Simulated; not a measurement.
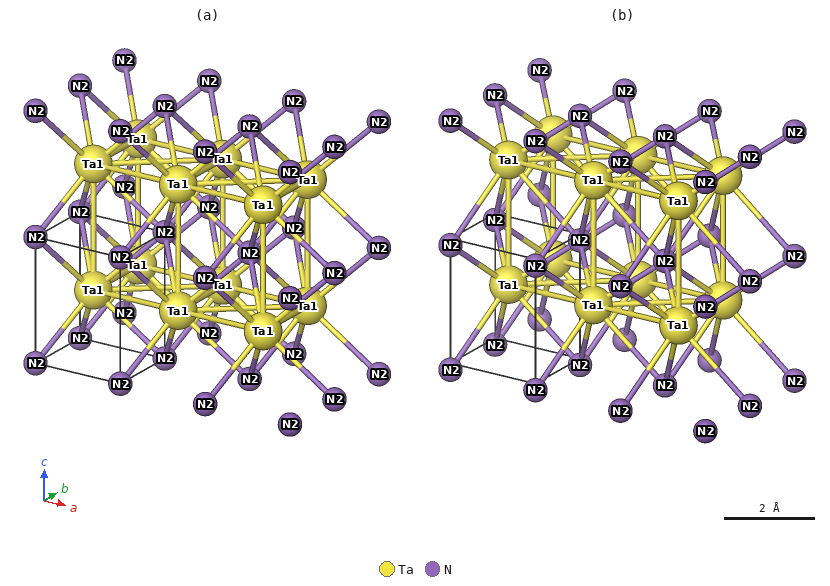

Left: a symmetric starting cell of TaN. Right: the same structure after one change, at the same scale. The picture is a ball-and-stick view of the cell of the calculation, repeated 3 × 2 × 2 with one cell outlined, seen slightly off an axis.

Theory: DFT PBE, scalar-relativistic, plane waves, PAW. Settings: plane-wave cutoff 420 eV; k-point mesh 18 × 18 × 14; occupations gaussian; smearing width 0.1 eV; no spin polarisation.

> What distinguishes the right structure from the left one?

The cell is strained by −1.3 % along c and +0.2 % across it (volume −1.0 %) and atoms are displaced by 0.15 Å relative to the cell: N2 0.15 Å along −c, Ta1 0.15 Å along +c. No relaxation follows. The starting cell wasn't computed here and needn't be at equilibrium, so the pressure needn't be due to the change alone.

> And its effect?

The pressure is 27.6 GPa (not all of it need come from the change, since the unchanged cell can be under pressure at this level too). The principal stresses (compression positive) are 33.3 GPa along c and 24.8 GPa across it. The largest forces, 5 eV/Å, act on Ta1 and N2; on N2 it points along +c. The forces point straight back along the displacements (cosine −1.00). Among the bonded contacts that change: N–Ta 2.226 → 2.038 to 2.416 Å, Ta–Ta 2.883 → 2.844 Å, Ta–Ta 2.938 → 2.943 Å. The space group (tolerance 0.01 Å) goes from P-6m2 (No. 187) to P3m1 (No. 156).

The PBE single point behind this (2 atoms in its input) took 23 s of wall time on one thread (processor not recorded). The command was `dft run input.yaml --threads 1 --pin off --max-ram 1331MiB --backend cpu --events-out ev --progress --plain --runs-dir out`. The program was a development build.
